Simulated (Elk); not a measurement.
# Single-point calculation of Ta (part 2 of 2)

Continued. System: Ta (1 atom in the cell). Method: DFT, TB-mBJ exchange potential with LDA correlation, all-electron APW+lo, Dirac cores, scalar-relativistic bands, no spin polarisation (Elk 11.2.3 (patched build)); R·Gmax 8, 12×12×12 k-mesh. The structure derives from an entry of the Crystallography Open Database. The run did not end well. It belongs to a series of runs on one base structure; here: TB-mBJ exchange potential.

Geometry of the input (Å; fractional positions):
```
-1.6513  1.6513  1.6513
1.6513  -1.6513  1.6513
1.6513  1.6513  -1.6513
Ta 0.0000  0.0000  0.0000
```

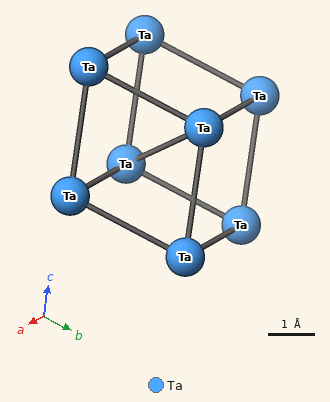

Figure 1. The structure (ball-and-stick view of the cell of the calculation, seen slightly off an axis).

**INFO.OUT (set-up, first and last loops)**
```
┌─────────────────────────┐
│ Elk code version 11.2.3 │
└─────────────────────────┘

All units are atomic (Hartree, Bohr, etc.)

┌─────────────────────────────────────────────────┐
│ Ground-state run starting from atomic densities │
└─────────────────────────────────────────────────┘

Lattice vectors :
  -3.120466955       3.120466955       3.120466955
   3.120466955      -3.120466955       3.120466955
   3.120466955       3.120466955      -3.120466955

Reciprocal lattice vectors :
  0.4173029899E-16   1.006770044       1.006770044
   1.006770044      0.4173029899E-16   1.006770044
   1.006770044       1.006770044      0.4173029899E-16

Unit cell volume      :    121.5398665
Brillouin zone volume :    2.040895885

Muffin-tin inner radius fraction :   0.1000000000E-01

Nuclei treated as point charges

Species : 1 (Ta)
 parameters loaded from : Ta.in
 name : tantalum
 nuclear charge    :   -73.00000000
 electronic charge :    73.00000000
 atomic mass :    329847.8435
 muffin-tin radius :    2.490000000
 number of radial points in muffin-tin :   1397
 inner part over the whole radius :   0.9645243978E-02
 number on inner part of muffin-tin    :   1013
 approximate nuclear radius :   0.1005189763E-03
 number of mesh points to nuclear radius :    560
 atomic positions (lattice), magnetic fields (Cartesian) :
  1 :   0.00000000  0.00000000  0.00000000    0.00000000  0.00000000  0.00000000

Total number of atoms per unit cell :    1
Total muffin-tin volume :    64.66758619
 ratio of muffin-tin to unit cell volume :   0.5320689257

Spin treatment :
 spin-unpolarised

Number of Bravais lattice symmetries :   48
Number of crystal symmetries         :   48
Crystal has inversion symmetry
Real symmetric eigensolver will be used

k-point grid :     12    12    12
k-point offset :    0.000000000       0.000000000       0.000000000
k-point set is reduced with full crystal symmetry group
Total number of k-points :       72

Muffin-tin radius times maximum |G+k| :    8.000000000
 using average radius
Maximum |G+k| for APW functions       :    3.212851406
Maximum (1/2)|G+k|²                   :    5.161207077
Maximum |G| for potential and density :    16.00000000
Constant for pseudocharge density :   10
 order of it for each species :   17
 order of it for pair densities of each species (exact exchange by exxq0 0: 18) :   13
Radial integration step length :    4

G-vector grid sizes :     28    28    28
Number of G-vectors :     8391

Maximum angular momentum used for
 APW functions            :   10
 outer part of muffin-tin :    7
 inner part of muffin-tin :    3

Total nuclear charge    :   -73.00000000
Total core charge       :    46.00000000
Total valence charge    :    27.00000000
Total excess charge     :    0.000000000
Total electronic charge :    73.00000000

Effective Wigner radius, rₛ :   0.7352512336

Number of empty states         :      8
Total number of valence states :     22
Total number of core states    :     46

Third-order local-orbitals added for an l without core states : T
Total number of local-orbitals :     34

Using Libxc version 7.0.0
Exchange-correlation functional :    100   208    12
 mgga_x_tb09; lda_c_pw
 gradient requirement :    6
 meta-GGA
 potential-only functional

Smearing type :    3
 Fermi-Dirac
Smearing width :   0.2000000000E-02
Effective electronic temperature (K) :    631.5500496

Mixing type :    3
 Broyden mixing, J. Phys. A: Math. Gen. 17, L317 (1984)

Kohn-Sham potential initialised from atomic data

┌──────────────────────────────┐
│ Self-consistent loop started │
└──────────────────────────────┘

┌─────────────────┐
│ Loop number : 1 │
└─────────────────┘

Energies :
 Fermi                       :     0.53435970816381
 sum of occupied eigenvalues :     -9909.6383429809
 electron kinetic            :      17523.813875344
 core electron kinetic       :      17290.507906154
 Coulomb                     :     -32782.850208981
 Coulomb potential           :     -27290.341398236
 nuclear-nuclear             :     -1553.7318077468
 electron-nuclear            :     -35211.129859217
 Hartree                     :      3982.0114579823
 Madelung                    :     -19137.679509863
 xc potential                :     -143.11082008876
 exchange                    :      0.0000000000000
 correlation                 :      0.0000000000000
 electron entropic           :    -0.15483992339546E-03
 total energy                :     -15259.036488477

Density of states at Fermi energy :    10.53074182
 (states/Hartree/unit cell)

Estimated indirect band gap :   0.7227819221E-02
 from k-point 4 to k-point 64
Estimated direct band gap   :   0.3273094532E-01
 at k-point 57

Charges :
 core                        :    46.00000000
 valence                     :    27.00000000
 interstitial                :    4.713819686
 muffin-tins (core leakage)
  species : 1 (Ta)
   atom 1                    :    68.28618031     ( -0.1338052584E-06)
 total in muffin-tins        :    68.28618031
 total calculated charge     :    73.00043795
 total charge                :    73.00000000
 error                       :   0.4379470744E-03

Tran-Blaha '09 constant c :    1.066377824

┌─────────────────┐
│ Loop number : 2 │
└─────────────────┘

Energies :
 Fermi                       :     0.53627298591702
 sum of occupied eigenvalues :     -9911.9469051157
 electron kinetic            :      17624.677382761
 core electron kinetic       :      17375.502180114
 Coulomb                     :     -32783.860591271
 Coulomb potential           :     -27288.506631392
 nuclear-nuclear             :     -1553.7318077468
 electron-nuclear            :     -35215.172832323
 Hartree                     :      3985.0440487991
 Madelung                    :     -19139.607275575
 xc potential                :     -248.11765648453
 exchange                    :      0.0000000000000
 correlation                 :      0.0000000000000
 electron entropic           :    -0.14724733445980E-03
 total energy                :     -15159.183355757

Density of states at Fermi energy :    10.47394608
 (states/Hartree/unit cell)

Estimated indirect band gap :   0.4487688002E-02
 from k-point 4 to k-point 64
Estimated direct band gap   :   0.3137579587E-01
 at k-point 57

Charges :
 core                        :    46.00000000
 valence                     :    27.00000000
 interstitial                :    4.673604863
 muffin-tins (core leakage)
  species : 1 (Ta)
   atom 1                    :    68.32639514     ( -0.1465530559E-06)
 total in muffin-tins        :    68.32639514
 total calculated charge     :    73.00041932
 total charge                :    73.00000000
 error                       :   0.4193234967E-03

Tran-Blaha '09 constant c :    1.068884466

RMS change in Kohn-Sham potential (target) :    35485.50523     (  0.1000000000E-05)
Absolute change in total energy (target)   :    99.85313272     (  0.1000000000E-02)

[... loops left out ...]

┌───────────────────┐
│ Loop number : 149 │
└───────────────────┘

Energies :
 Fermi                       :      1.3502764332024
 sum of occupied eigenvalues :     -10063.086878334
 electron kinetic            :      17436.354379601
 core electron kinetic       :      17167.424993941
 Coulomb                     :     -32640.270490865
 Coulomb potential           :     -27098.890887326
 nuclear-nuclear             :     -1553.7318077468
 electron-nuclear            :     -35112.876469000
 Hartree                     :      4026.3377858819
 Madelung                    :     -19090.825047202
 xc potential                :     -400.55037060966
 exchange                    :      0.0000000000000
 correlation                 :      0.0000000000000
 electron entropic           :    -0.16405980600854E-03
 total energy                :     -15203.916275323

Density of states at Fermi energy :    12.17684251
 (states/Hartree/unit cell)

Estimated indirect band gap :   0.4628914992E-02
 from k-point 62 to k-point 3
Estimated direct band gap   :   0.1688751555E-01
 at k-point 3

Charges :
 core                        :    46.00000000
 valence                     :    27.00000000
 interstitial                :    3.863588058
 muffin-tins (core leakage)
  species : 1 (Ta)
   atom 1                    :    69.13641194     ( -0.3587184381E-06)
 total in muffin-tins        :    69.13641194
 total calculated charge     :    72.99886723
 total charge                :    73.00000000
 error                       :   0.1132768042E-02

Tran-Blaha '09 constant c :    1.180684488

RMS change in Kohn-Sham potential (target) :   0.3554074476E-02 (  0.1000000000E-05)
Absolute change in total energy (target)   :   0.1125954441E-08 (  0.1000000000E-02)

┌───────────────────┐
│ Loop number : 150 │
└───────────────────┘

Reached self-consistent loops maximum

Energies :
 Fermi                       :      1.3502764332029
 sum of occupied eigenvalues :     -10063.086878333
 electron kinetic            :      17436.354379600
 core electron kinetic       :      17167.424993940
 Coulomb                     :     -32640.270490862
 Coulomb potential           :     -27098.890887324
 nuclear-nuclear             :     -1553.7318077468
 electron-nuclear            :     -35112.876468996
 Hartree                     :      4026.3377858809
 Madelung                    :     -19090.825047200
 xc potential                :     -400.55037060856
 exchange                    :      0.0000000000000
 correlation                 :      0.0000000000000
 electron entropic           :    -0.16405980601404E-03
 total energy                :     -15203.916275322

Density of states at Fermi energy :    12.17684251
 (states/Hartree/unit cell)

Estimated indirect band gap :   0.4628914991E-02
 from k-point 62 to k-point 3
Estimated direct band gap   :   0.1688751555E-01
 at k-point 3

Charges :
 core                        :    46.00000000
 valence                     :    27.00000000
 interstitial                :    3.863588058
 muffin-tins (core leakage)
  species : 1 (Ta)
   atom 1                    :    69.13641194     ( -0.3587182817E-06)
 total in muffin-tins        :    69.13641194
 total calculated charge     :    72.99886723
 total charge                :    73.00000000
 error                       :   0.1132768042E-02

Tran-Blaha '09 constant c :    1.180684488

┌──────────────────────────────┐
│ Self-consistent loop stopped │
└──────────────────────────────┘

Warning : the occupied levels lie far from the species files' linearisation energy :    1.044545105

Warning : deep shells out of the core aren't found, electrons there and wanted :   0.00000       2.00000

Wrote STATE.OUT
```

**File LINENGY.OUT**
```
Species : 1 (Ta), atom : 1
 APW functions :
  l = 0, energy derivative = 0 :   0.1500000000
  l = 1, energy derivative = 0 :   0.1500000000
  l = 2, energy derivative = 0 :   0.1500000000
  l = 3, energy derivative = 0 :   0.1500000000
  l = 4, energy derivative = 0 :   0.1500000000
  l = 5, energy derivative = 0 :   0.1500000000
  l = 6, energy derivative = 0 :   0.1500000000
  l = 7, energy derivative = 0 :   0.1500000000
  l = 8, energy derivative = 0 :   0.1500000000
  l = 9, energy derivative = 0 :   0.1500000000
  l = 10, energy derivative = 0 :   0.1500000000
 local-orbital functions :
  l.o. = 1, l = 0, energy derivative = 0 :   0.1500000000
  l.o. = 1, l = 0, energy derivative = 1 :   0.1500000000
  l.o. = 2, l = 1, energy derivative = 0 :   0.1500000000
  l.o. = 2, l = 1, energy derivative = 1 :   0.1500000000
  l.o. = 3, l = 2, energy derivative = 0 :   0.1500000000
  l.o. = 3, l = 2, energy derivative = 1 :   0.1500000000
  l.o. = 4, l = 3, energy derivative = 0 :   0.1500000000
  l.o. = 4, l = 3, energy derivative = 1 :   0.1500000000
  l.o. = 5, l = 3, energy derivative = 0 :   0.1500000000
  l.o. = 5, l = 3, energy derivative = 0 :   0.5308592954
  l.o. = 6, l = 0, energy derivative = 0 :   0.1500000000
  l.o. = 6, l = 0, energy derivative = 0 :   -2.669000000
  l.o. = 7, l = 1, energy derivative = 0 :   0.1500000000
  l.o. = 7, l = 1, energy derivative = 0 :   -1.349800000
  l.o. = 8, l = 3, energy derivative = 0 :   0.1500000000
  l.o. = 8, l = 3, energy derivative = 1 :   0.1500000000
  l.o. = 8, l = 3, energy derivative = 2 :   0.1500000000
```

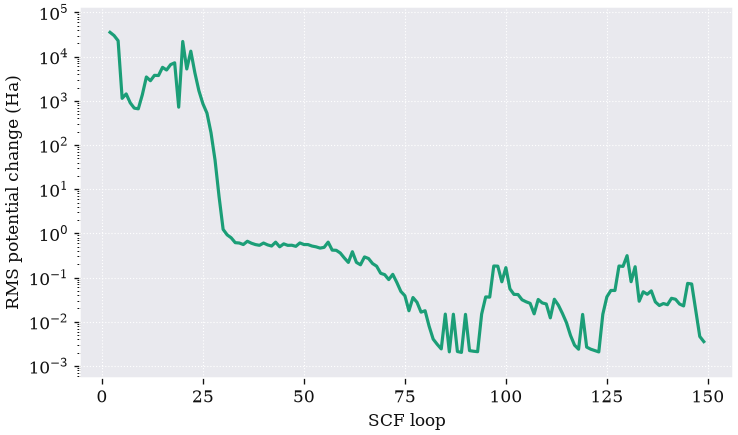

Figure 2. Convergence of the self-consistent field: RMS potential change against the SCF loop. The residual wanders between about 4 × 10⁻³ and 0.07 in the later steps with no lasting fall.

Cost: the Elk run behind this lasted 8.4 min of wall time on one thread (processor not recorded).
